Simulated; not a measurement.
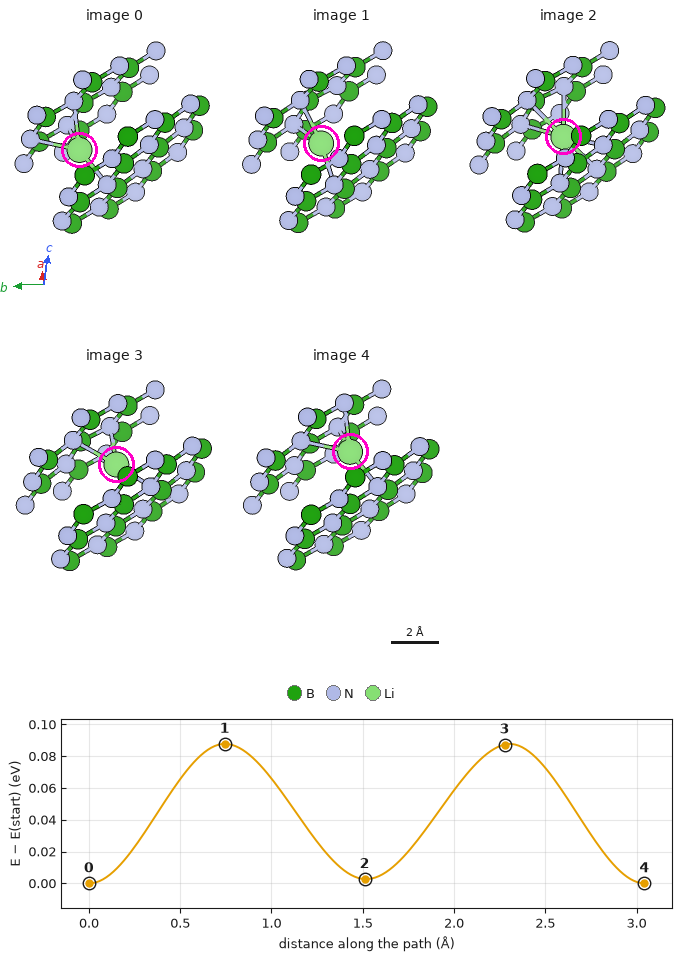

A nudged-elastic-band calculation for a defect cell of composition LiB₁₆N₁₆ (cell charge +1) (33 atoms in the cell). Images are numbered from 0 (start) to 4 (end). The picture is a ball-and-stick view of the atoms within 4.3 Å of the middle of the path, seen from a free direction. The moving atom is ringed, with any periodic copies. Bonds to atoms that aren't drawn are left out.

Theory: DFT PBE+D3(BJ), scalar-relativistic, plane waves, PAW. Settings: plane-wave cutoff 420 eV; k-point mesh 2 × 2 × 2; Gaussian smearing 0.02 eV; 3 movable images; climbing image.

**What happens along the path, and what is the barrier?**

The barrier is about 0.088 eV in both directions, with image 1 at the top; the ends have the same energy. The profile has 2 maxima (images 1, 3) with a dip at image 2 (0.003 eV), so the process runs in steps. The path has more than one stage, and so few images may leave a stage unresolved. The Li atom travels furthest, 2.51 Å from end to end, along [0 −1 1], on a path that bends up to 0.74 Å away from the straight line. At the highest image its nearest neighbour (N) is 2.00 Å away, against 1.97 Å at the start, and the surrounding atoms stand up to 0.13 Å off the mean of their end positions. The band converged in 10 iterations. The largest component of the band force went from 3.1 to 0.013 eV/Å. The climbing image converged on the top of the path. Its curvatures weren't checked.

Limits of the set-up: the periodic images lie only 6.7 Å apart, so the values are limited by the cell's size; the cell is charged, on a uniform background, and energies carry no finite-size correction.

The run took 59 s on 4 threads of Intel(R) Xeon(R) 6975P-C (Granite Rapids) (shared host), peak memory 1.3 GiB.
